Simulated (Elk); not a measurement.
Band-structure calculation of ScPt (part 2 of 2)

Continued. System: ScPt (Pm-3m, 2 atoms in the cell). Method: DFT, LDA (Perdew-Wang), all-electron APW+lo, speed of light scaled, Dirac cores, scalar-relativistic bands, no spin polarisation (Elk 11.2.3 (patched build)); R·Gmax 7.5, 10×10×10 k-mesh. The structure derives from an entry of the Crystallography Open Database. It belongs to a series of runs on one base structure; here: speed of light scaled by 0.9.

Geometry of the input (Å; fractional positions):
```
3.2700  0.0000  0.0000
0.0000  3.2700  0.0000
0.0000  0.0000  3.2700
Sc 0.5000  0.5000  0.5000
Pt 0.0000  0.0000  0.0000
```

INFO.OUT, continued
```
Charges :
 core                        :    58.00000000
 valence                     :    41.00000000
 interstitial                :    2.948377398
 muffin-tins (core leakage)
  species : 1 (Sc)
   atom 1                    :    19.26632188     ( -0.7420861134E-06)
  species : 2 (Pt)
   atom 1                    :    76.78530072     (  0.1664992036E-03)
 total in muffin-tins        :    96.05162260
 total calculated charge     :    98.99999846
 total charge                :    99.00000000
 error                       :   0.1543582428E-05

┌─────────────────┐
│ Loop number : 2 │
└─────────────────┘

Energies :
 Fermi                       :     0.21240671542163
 sum of occupied eigenvalues :     -12045.619200654
 electron kinetic            :      23171.638997073
 core electron kinetic       :      22306.617004324
 Coulomb                     :     -42310.386709333
 Coulomb potential           :     -34722.798371123
 nuclear-nuclear             :     -1710.5619593582
 electron-nuclear            :     -46514.443291521
 Hartree                     :      5914.6185415456
 Madelung                    :     -24948.987523772
 xc potential                :     -494.45982660367
 exchange                    :     -380.14144568000
 correlation                 :     -9.8575105624907
 electron entropic           :    -0.72964034112961E-03
 total energy                :     -19528.747398144

Charges :
 core                        :    58.00000000
 valence                     :    41.00000000
 interstitial                :    2.932247197
 muffin-tins (core leakage)
  species : 1 (Sc)
   atom 1                    :    19.24433624     ( -0.7420873089E-06)
  species : 2 (Pt)
   atom 1                    :    76.82341656     (  0.1657856731E-03)
 total in muffin-tins        :    96.06775280
 total calculated charge     :    99.00000232
 total charge                :    99.00000000
 error                       :   0.2319382929E-05

RMS change in Kohn-Sham potential (target) :   0.2770712936     (  0.1000000000E-05)
Absolute change in total energy (target)   :   0.6269813070     (  0.1000000000E-04)

[... loops left out ...]

┌──────────────────┐
│ Loop number : 17 │
└──────────────────┘

Energies :
 Fermi                       :     0.32738529596513
 sum of occupied eigenvalues :     -12041.215488041
 electron kinetic            :      23183.670341024
 core electron kinetic       :      22307.574305134
 Coulomb                     :     -42322.241516913
 Coulomb potential           :     -34706.404534230
 nuclear-nuclear             :     -1710.5619593582
 electron-nuclear            :     -46555.103412197
 Hartree                     :      5943.4238546417
 Madelung                    :     -24969.039249798
 xc potential                :     -518.48129483512
 exchange                    :     -380.78632683570
 correlation                 :     -9.8753053670694
 electron entropic           :    -0.59558695115563E-03
 total energy                :     -19529.233403679

Charges :
 core                        :    58.00000000
 valence                     :    41.00000000
 interstitial                :    2.592582102
 muffin-tins (core leakage)
  species : 1 (Sc)
   atom 1                    :    19.05701278     ( -0.7422723112E-06)
  species : 2 (Pt)
   atom 1                    :    77.35040512     (  0.1459395711E-03)
 total in muffin-tins        :    96.40741790
 total calculated charge     :    99.00001743
 total charge                :    99.00000000
 error                       :   0.1743348976E-04

RMS change in Kohn-Sham potential (target) :   0.5254924106E-07 (  0.1000000000E-05)
Absolute change in total energy (target)   :   0.3474262485E-05 (  0.1000000000E-04)

Convergence targets achieved

┌──────────────────┐
│ Loop number : 18 │
└──────────────────┘

Energies :
 Fermi                       :     0.32738521659676
 sum of occupied eigenvalues :     -12041.215495853
 electron kinetic            :      23183.670333340
 core electron kinetic       :      22307.574300052
 Coulomb                     :     -42322.241516703
 Coulomb potential           :     -34706.404532599
 nuclear-nuclear             :     -1710.5619593582
 electron-nuclear            :     -46555.103413695
 Hartree                     :      5943.4238563502
 Madelung                    :     -24969.039250403
 xc potential                :     -518.48129659439
 exchange                    :     -380.78632685033
 correlation                 :     -9.8753053675488
 electron entropic           :    -0.59558692230483E-03
 total energy                :     -19529.233411167

Charges :
 core                        :    58.00000000
 valence                     :    41.00000000
 interstitial                :    2.592582158
 muffin-tins (core leakage)
  species : 1 (Sc)
   atom 1                    :    19.05701274     ( -0.7422723698E-06)
  species : 2 (Pt)
   atom 1                    :    77.35040510     (  0.1459395666E-03)
 total in muffin-tins        :    96.40741784
 total calculated charge     :    99.00001743
 total charge                :    99.00000000
 error                       :   0.1743342675E-04

┌──────────────────────────────┐
│ Self-consistent loop stopped │
└──────────────────────────────┘

Warning : core states of species 2 leak from the muffin-tin :   0.1459395666E-03

Wrote STATE.OUT
```

File EVALCORE.OUT
```
Species :    1 (Sc), atom :    1
 n =  1, l =  0, k =  1 :   -160.8245300
 n =  2, l =  0, k =  1 :   -16.89669451
 n =  2, l =  1, k =  1 :   -13.87850321
 n =  2, l =  1, k =  2 :   -13.66790244

Species :    2 (Pt), atom :    1
 n =  1, l =  0, k =  1 :   -2954.361311
 n =  2, l =  0, k =  1 :   -526.0282823
 n =  2, l =  1, k =  1 :   -503.8122540
 n =  2, l =  1, k =  2 :   -420.4469242
 n =  3, l =  0, k =  1 :   -123.4403170
 n =  3, l =  1, k =  1 :   -113.6087597
 n =  3, l =  1, k =  2 :   -95.21898976
 n =  3, l =  2, k =  2 :   -79.38034377
 n =  3, l =  2, k =  3 :   -75.65292408
 n =  4, l =  0, k =  1 :   -26.38454689
 n =  4, l =  1, k =  1 :   -22.23218081
 n =  4, l =  1, k =  2 :   -17.81776334
 n =  4, l =  2, k =  2 :   -11.23658576
 n =  4, l =  2, k =  3 :   -10.46737884
 n =  5, l =  0, k =  1 :   -3.566386542
```

File EFG.OUT
```
(electric field gradient tensor is in Cartesian coordinates)


Species :    1 (Sc), atom :    1

 EFG tensor :
  0.1242973616E-16  0.3917900151E-17  0.1723767944E-16
  0.3917900151E-17 -0.1511984824E-16  0.2260643770E-17
  0.1723767944E-16  0.2260643770E-17  0.2690112079E-17
 trace :   0.2657783323E-31
 eigenvalues :
 -0.1566876149E-16 -0.1029399224E-16  0.2596275373E-16


Species :    2 (Pt), atom :    1

 EFG tensor :
  0.6966022450E-16 -0.7131378257E-16  0.1828453368E-15
 -0.7131378257E-16 -0.3268369623E-16 -0.1899947192E-17
  0.1828453368E-15 -0.1899947192E-17 -0.3697652827E-16
 trace :  -0.1540743956E-29
 eigenvalues :
 -0.1858982550E-15 -0.3451490243E-16  0.2204131575E-15
```

File LINENGY.OUT
```
Species : 1 (Sc), atom : 1
 APW functions :
  l = 0, energy derivative = 0 :   0.1500000000
  l = 1, energy derivative = 0 :   0.1500000000
  l = 2, energy derivative = 0 :   0.1500000000
  l = 3, energy derivative = 0 :   0.1500000000
  l = 4, energy derivative = 0 :   0.1500000000
  l = 5, energy derivative = 0 :   0.1500000000
  l = 6, energy derivative = 0 :   0.1500000000
  l = 7, energy derivative = 0 :   0.1500000000
  l = 8, energy derivative = 0 :   0.1500000000
 local-orbital functions :
  l.o. = 1, l = 0, energy derivative = 0 :   0.1500000000
  l.o. = 1, l = 0, energy derivative = 1 :   0.1500000000
  l.o. = 2, l = 1, energy derivative = 0 :   0.1500000000
  l.o. = 2, l = 1, energy derivative = 1 :   0.1500000000
  l.o. = 3, l = 2, energy derivative = 0 :   0.1500000000
  l.o. = 3, l = 2, energy derivative = 1 :   0.1500000000
  l.o. = 4, l = 0, energy derivative = 0 :   0.1500000000
  l.o. = 4, l = 0, energy derivative = 0 :   -1.490126911
  l.o. = 5, l = 1, energy derivative = 0 :   0.1500000000
  l.o. = 5, l = 1, energy derivative = 0 :  -0.7014322391
  l.o. = 6, l = 2, energy derivative = 0 :   0.1500000000
  l.o. = 6, l = 2, energy derivative = 1 :   0.1500000000
  l.o. = 6, l = 2, energy derivative = 2 :   0.1500000000

Species : 2 (Pt), atom : 1
 APW functions :
  l = 0, energy derivative = 0 :   0.1500000000
  l = 1, energy derivative = 0 :   0.1500000000
  l = 2, energy derivative = 0 :   0.1500000000
  l = 3, energy derivative = 0 :   0.1500000000
  l = 4, energy derivative = 0 :   0.1500000000
  l = 5, energy derivative = 0 :   0.1500000000
  l = 6, energy derivative = 0 :   0.1500000000
  l = 7, energy derivative = 0 :   0.1500000000
  l = 8, energy derivative = 0 :   0.1500000000
 local-orbital functions :
  l.o. = 1, l = 0, energy derivative = 0 :   0.1500000000
  l.o. = 1, l = 0, energy derivative = 1 :   0.1500000000
  l.o. = 2, l = 1, energy derivative = 0 :   0.1500000000
  l.o. = 2, l = 1, energy derivative = 1 :   0.1500000000
  l.o. = 3, l = 2, energy derivative = 0 :   0.1500000000
  l.o. = 3, l = 2, energy derivative = 1 :   0.1500000000
  l.o. = 4, l = 3, energy derivative = 0 :   0.1500000000
  l.o. = 4, l = 3, energy derivative = 1 :   0.1500000000
  l.o. = 5, l = 3, energy derivative = 0 :   0.1500000000
  l.o. = 5, l = 3, energy derivative = 0 :   -2.048753961
  l.o. = 6, l = 1, energy derivative = 0 :   0.1500000000
  l.o. = 6, l = 1, energy derivative = 0 :   -1.663059334
  l.o. = 7, l = 2, energy derivative = 0 :   0.1500000000
  l.o. = 7, l = 2, energy derivative = 0 :   0.2588015696
  l.o. = 8, l = 3, energy derivative = 0 :   0.1500000000
  l.o. = 8, l = 3, energy derivative = 1 :   0.1500000000
  l.o. = 8, l = 3, energy derivative = 2 :   0.1500000000
```

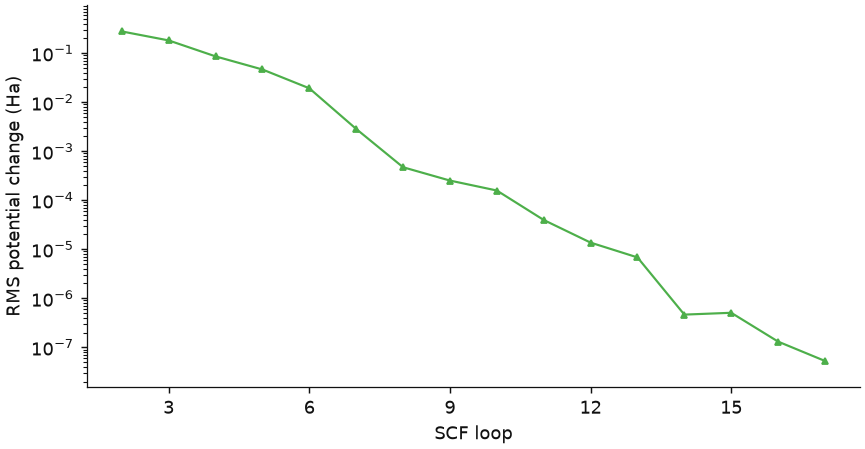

Figure 1. Convergence of the self-consistent field: RMS potential change against the SCF loop. The residual falls almost steadily, with no more than small rises.

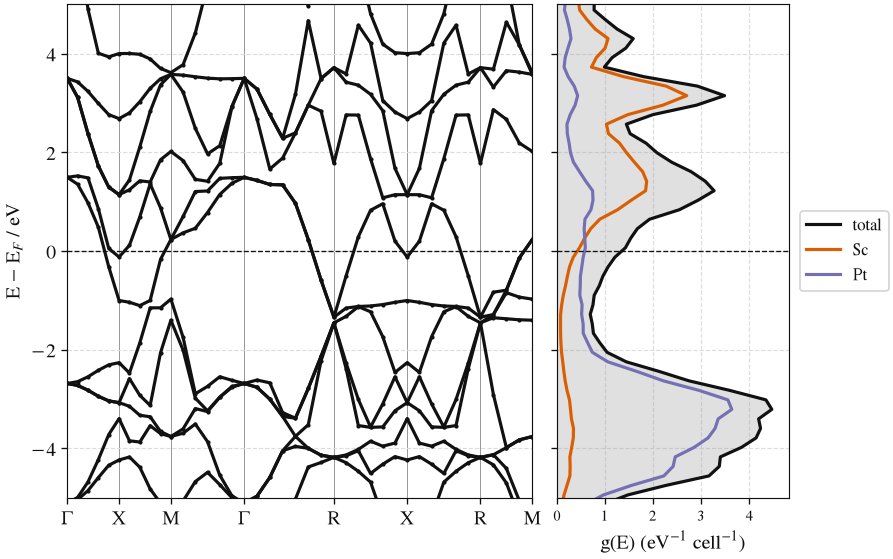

Figure 2. Band structure along Γ–X–M–Γ–R–X–R–M and density of states (resolved by atom and angular momentum inside the muffin-tin spheres), with energies from the Fermi level. Bands cross the Fermi level: a metal at this level of theory.

Run time: the Elk run behind this (2 atoms in its input) took 31 s of wall time on one thread of Arm Neoverse V1. The command was `OMP_NUM_THREADS=1 elk`. The host was shared, so the time is rough.
